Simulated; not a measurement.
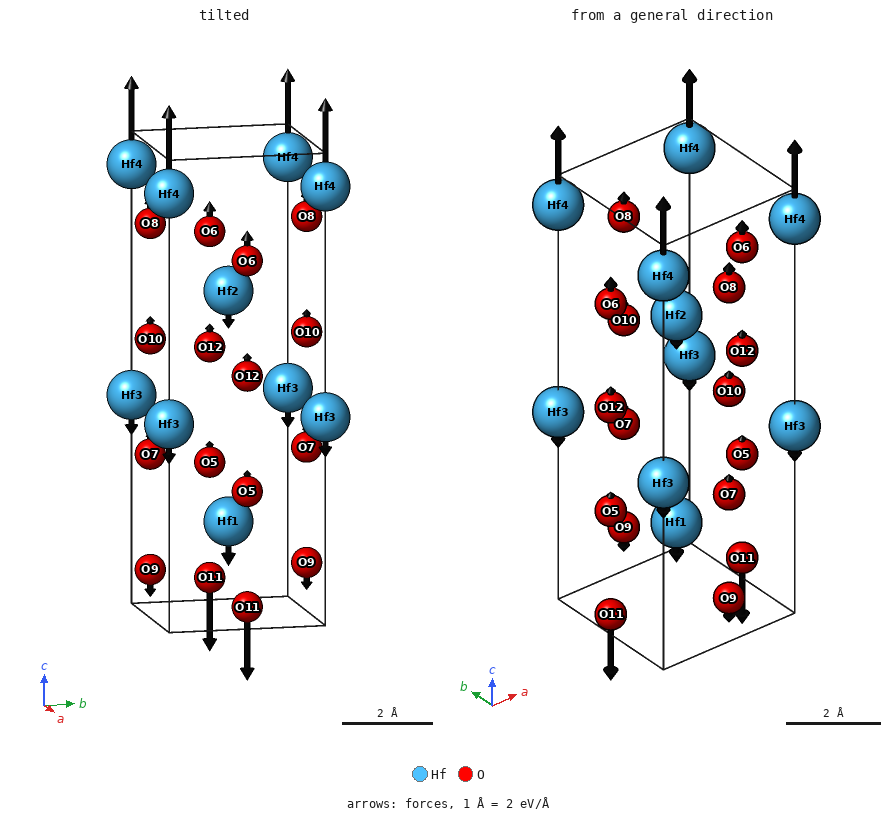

A spheres-only picture of a crystal structure, seen slightly off an axis and from a general direction. The box is the simulation cell; atoms on or close to its faces, edges and corners are drawn wherever they repeat. The arrows are the computed forces on the atoms.

System: HfO2. Calculation details: unnamed code, DFT PBE, scalar-relativistic, plane waves, PAW; plane waves to 420 eV, k-points on a 6×6×2 grid, Gaussian smearing of 0.05 eV, no spin polarisation.

Question: Are the forces small enough to call this converged?

Answer: No. The atoms still feel forces of up to about 3 eV/Å, far above a usual threshold of 0.01 to 0.03 eV/Å.

The structure comes from a structure listed in the Materials Project. The crystal was then opened or pressed together across a cut. It went into a calculation with the program.

Run time: the PBE single point behind this (12 atoms in its input) took 20 s (wall time) on 2 threads of Arm Neoverse V2, with a peak memory of 0.58 GiB. The host was shared, and the program was a development build.
